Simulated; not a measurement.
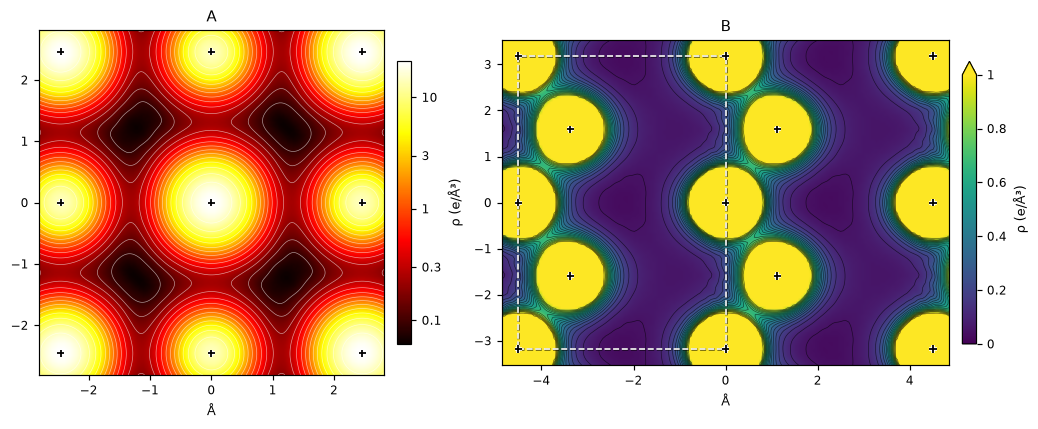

The valence electron density of 2 systems, each on a plane through atoms (crosses mark nuclei in the plane).

Theory: DFT, PBE, PAW with the program's default frozen-core files, scalar-relativistic.

System 1: CoO, the (011) plane of the conventional cell. Space group F-43m; a generated structure, not necessarily the stable one; spin-polarised.

```
Co O
1.0
     4.49911    0.00000    0.00000
     0.00000    0.00000   -4.49911
     0.00000    4.49911    0.00000
Co O
4 4
Direct
  0.50000 0.50000 0.00000
  0.00000 0.50000 0.50000
  0.00000 0.00000 0.00000
  0.50000 0.00000 0.50000
  0.25000 0.75000 0.25000
  0.75000 0.75000 0.75000
  0.75000 0.25000 0.25000
  0.25000 0.25000 0.75000
```

System 2: AgF, the (001) plane of the conventional cell. Space group Fm-3m; computed pressure about 4 GPa in this cell.

> Match each panel to its system.

Panel A is system 2, AgF: the plane holds Ag and F. Ag–F (2.46 Å): ρ at the midpoint is about 0.26 e/Å³. Panel B is system 1, CoO: the plane holds Co and O. Co–O (1.95 Å): ρ at the midpoint is about 0.66 e/Å³.

Of two timed runs behind this (inputs of 2 atoms), the shorter took 17 s of wall time and the longer 82 s, on one thread of Intel Xeon Platinum 8259CL (Skylake/Cascade Lake), where recorded. Some hosts were shared, and the program was a development build.
